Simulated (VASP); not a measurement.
# A series of single points on BiTe

System: BiTe (R-3m, 2 atoms in the cell).
Method: Kohn-Sham DFT of a periodic cell, PBEsol, VASP PAW PBE potentials, recommended, no spin polarisation (VASP 6.6.1).

The 7 runs differ only in the geometry, by an even scaling of the cell at fixed fractional positions. The structure derives from a Materials Project entry.

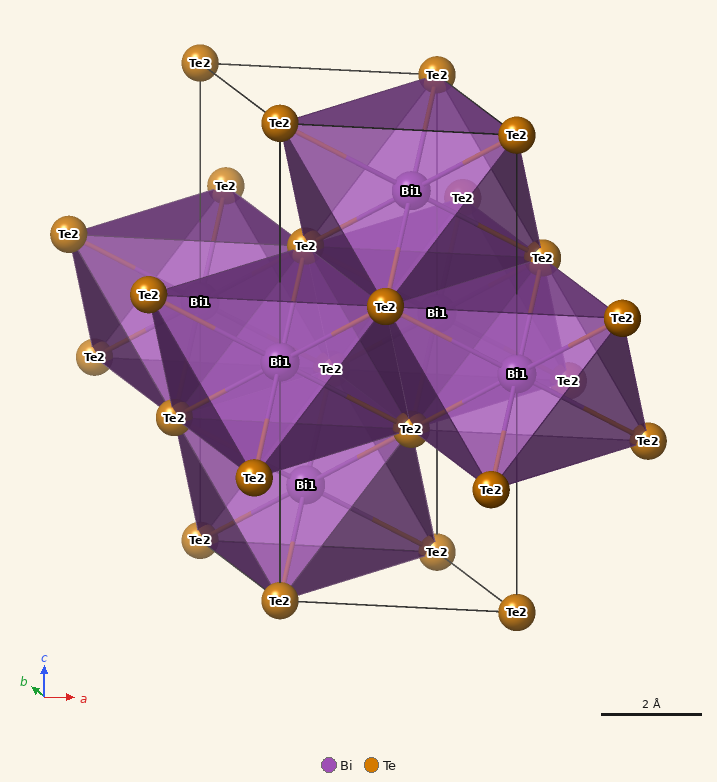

Figure 1. The structure of run 4 (polyhedral view of the cell 3 times as large as that of the calculation, set on its symmetry axes, seen slightly off an axis; polyhedra are completed across the faces of the cell; atoms are numbered from 1 in the order of the input). An atom can appear more than once, as a periodic image.

**INCAR of run 4**
```
PREC = Accurate
ENCUT = 520
EDIFF = 1E-7
ISMEAR = -1
SIGMA = 0.05
LREAL = False
LASPH = True
NELM = 100
ALGO = Normal
ISIF = 2
LWAVE = False
LCHARG = True
GGA = PS
LELF = True
LVHAR = True
NBANDS = 18
```

**KPOINTS of run 4**
```
regular mesh
0
Gamma
  7 7 7
```

**POSCAR of run 4**
```
BiTe
1.0
    2.4227077728      1.3987509848      3.3172919545
   -2.4227077728      1.3987509848      3.3172919545
    0.0000000000     -2.7975019696      3.3172919545
Bi Te
1 1
Direct
    0.5000000000      0.5000000000      0.5000000000
    0.0000000000      0.0000000000      0.0000000000
```

Command:
```bash
cat potpaw_PBE.64/Bi_d/POTCAR potpaw_PBE.64/Te/POTCAR > POTCAR
mpirun -np 1 vasp_std > vasp.out
```

Run 6 has the same physical settings and fractional positions; its lattice vectors (Å) are:
```
   2.454589    1.417158    3.360946
  -2.454589    1.417158    3.360946
   0.000000   -2.834315    3.360946
```

**Results, with one run withheld**

| run | volume per atom (Å³) | free energy per atom, from the lowest run given (meV) | pressure (GPa) |
| --- | --- | --- | --- |
| 1 | 31.701 | 1.16 | 0.83 |
| 2 | 32.376 | 0.00 | −0.35 |
| 3 | 33.050 | 3.55 | −1.41 |
| 4 | 33.725 | 11.29 | −2.34 |
| 5 | 34.399 | 22.76 | −3.18 |
| 6 | 35.074 | ? | ? |
| 7 | 35.748 | 55.27 | −4.59 |

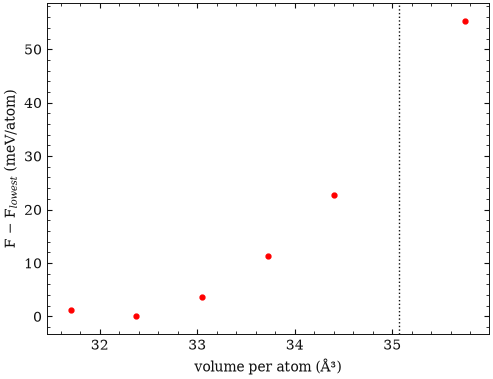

Figure 2. Free energy per atom of the runs given; the dotted line marks run 6.

Estimate the energy of run 6 from the others.

A cubic polynomial in V^(−2/3) (the Birch–Murnaghan form), fitted to the 6 runs given, misses them by at most 0.01 meV per atom. With x = V^(−2/3) − 0.09631 Å⁻², it reads F = 7.7535 − 6310.4 x + 1.2458e+06 x² + 3.8982e+06 x³ (meV per atom). At run 6 it gives 37.55 meV per atom, and the run itself gives 37.54. The slope of the fit gives a pressure −dF/dV of −3.88 GPa there, and the run prints −3.93 GPa. The two needn't agree exactly: the fit is approximate, and the printed stress carries an error of its own. The fit has its minimum at 32.194 Å³ per atom, where V d²F/dV² gives 55.1 GPa. Cell shape and fractional positions are held, so this is the stiffness under even scaling; the relaxed bulk modulus wasn't computed.

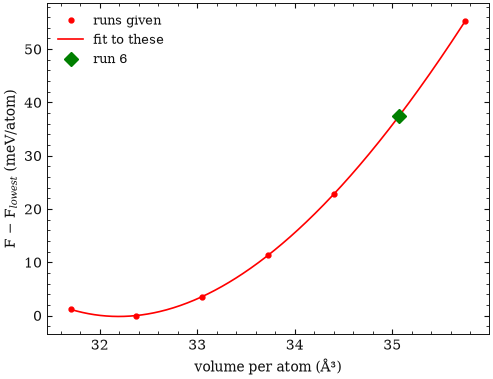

Figure 3. The fit and the withheld run.

**OSZICAR and lines of OUTCAR (run 6)**
```
N       E                     dE             d eps       ncg     rms          rms(c)
DAV:   1     0.156492376804E+03    0.15649E+03   -0.98053E+03  1584   0.111E+03
DAV:   2     0.403979712698E+01   -0.15245E+03   -0.14829E+03  1690   0.302E+02
DAV:   3    -0.762608203856E+01   -0.11666E+02   -0.11567E+02  1924   0.879E+01
DAV:   4    -0.796468999052E+01   -0.33861E+00   -0.33831E+00  1978   0.162E+01
DAV:   5    -0.797711898833E+01   -0.12429E-01   -0.12428E-01  2178   0.284E+00    0.579E+00
DAV:   6    -0.792169712910E+01    0.55422E-01   -0.17345E-01  2286   0.251E+00    0.357E+00
DAV:   7    -0.792235365096E+01   -0.65652E-03   -0.32432E-02  1844   0.934E-01    0.813E-01
DAV:   8    -0.792201112031E+01    0.34253E-03   -0.44465E-03  1920   0.457E-01    0.138E-01
DAV:   9    -0.792206587556E+01   -0.54755E-04   -0.54900E-04  1832   0.140E-01    0.522E-02
DAV:  10    -0.792206523548E+01    0.64008E-06   -0.31020E-05  2064   0.363E-02    0.329E-02
DAV:  11    -0.792206364836E+01    0.15871E-05   -0.18161E-05  2224   0.321E-02    0.622E-03
DAV:  12    -0.792206288241E+01    0.76595E-06   -0.36004E-06  2044   0.154E-02    0.376E-03
DAV:  13    -0.792206281041E+01    0.72000E-07   -0.22893E-07  1714   0.300E-03
   1 F= -.79220628E+01 E0= -.79162055E+01  d E =-.117146E-01
[... from OUTCAR:]
  free energy    TOTEN  =        -7.92206281 eV
  energy without entropy =       -7.91034823  energy(sigma->0) =       -7.91620552
 E-fermi :   6.0415     XC(G=0):  -9.4594     alpha+bet :-10.6793
  free  energy   TOTEN  =        -7.9220628104 eV
  energy  without entropy=       -7.9103482256  energy(sigma->0) =       -7.91620552
```

Notes: Spin–orbit coupling is left out, which matters for Bi.

Wall time of the runs with 2 atoms in the input: PBEsol equation of state (6 runs), 26 to 47 s each; PBEsol single point, 30 s. They ran on one MPI rank of Intel Xeon Platinum 8488C (Sapphire Rapids). Each time covers all that its run computed. The hosts were shared, so the times are rough.
